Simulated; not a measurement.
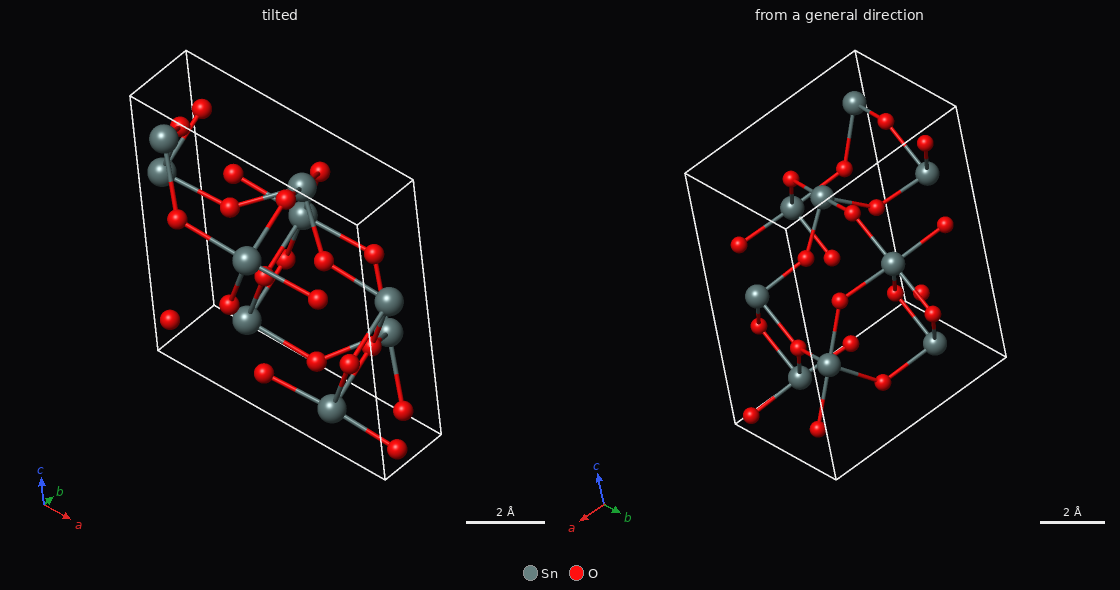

Shown here is a ball-and-stick view of the crystal, taken slightly off an axis and from a general direction. The lines enclose the supercell; boundary atoms appear with their images. The host is SnO$_{2}$, in a cell of 24 sites, and the cell carries a charge of -2.

**Describe the defect.**

A tin vacancy. Around the empty site lie six O at about 2.1 to 2.2 Å.

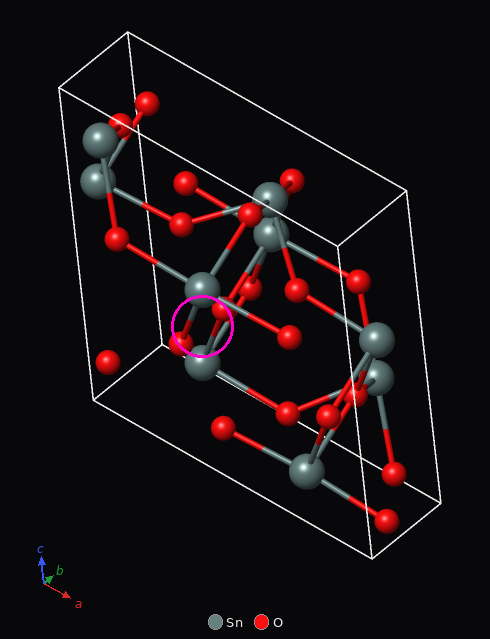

The same cell with a ring at the defect's site.

The atoms were relaxed in the host's cell with the program, DFT PBE, scalar-relativistic, plane waves, PAW.

Timing: the PBE relaxation behind this (23 atoms in its input) needed 87 s of wall time on 4 threads of Arm Neoverse V2, with a peak memory of 1.2 GiB. The machine was shared, and the program was a development build.
